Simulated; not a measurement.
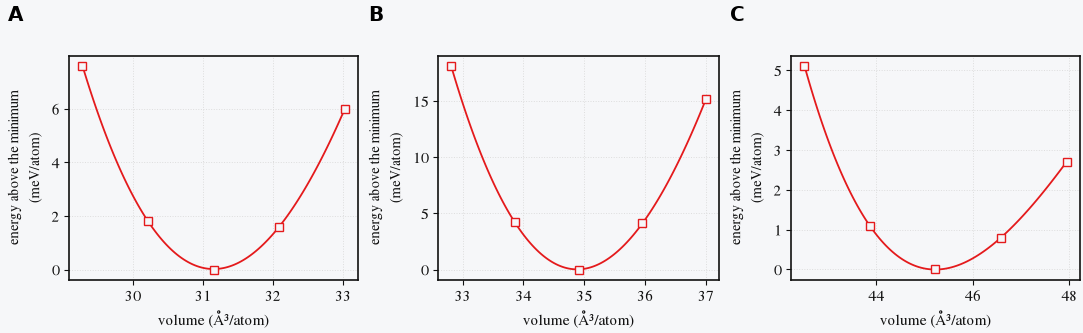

Each panel shows the energy above the minimum against volume for one of these solids: KCl, Fm-3m (No. 225); PbI₂, P-3m1 (No. 164); TePb, Fm-3m (No. 225).

Computed with an electronic-structure code: third-order Birch-Murnaghan fit to density functional energies at scaled volumes of the given relaxed cell, shape and atoms relaxed at each volume; energies count from the fitted minimum; plane waves with PAW datasets, Γ-centred k mesh. Level: r2SCAN, no spin polarisation.

### Which panel belongs to which solid?

A is KCl (energy above the minimum from 0.0 meV/atom to 7.6 meV/atom, V0 31.15 Å³/atom, B0 19.1 GPa); B is TePb (energy above the minimum from 0.0 meV/atom to 18.1 meV/atom, V0 34.88 Å³/atom, B0 42.2 GPa); C is PbI₂ (energy above the minimum from 0.0 meV/atom to 5.1 meV/atom, V0 45.22 Å³/atom, B0 7.4 GPa).

For PbI₂, limits of the calculation: pressure derivative unusual.

Time and hardware: 15 of the runs behind this (inputs of 2 to 3 atoms) took 3.2 to 65 s of wall time each (median 6.9 s), on one thread of Arm Neoverse V1 or Arm Neoverse V2. The hosts were shared with other jobs. The program was a development build.
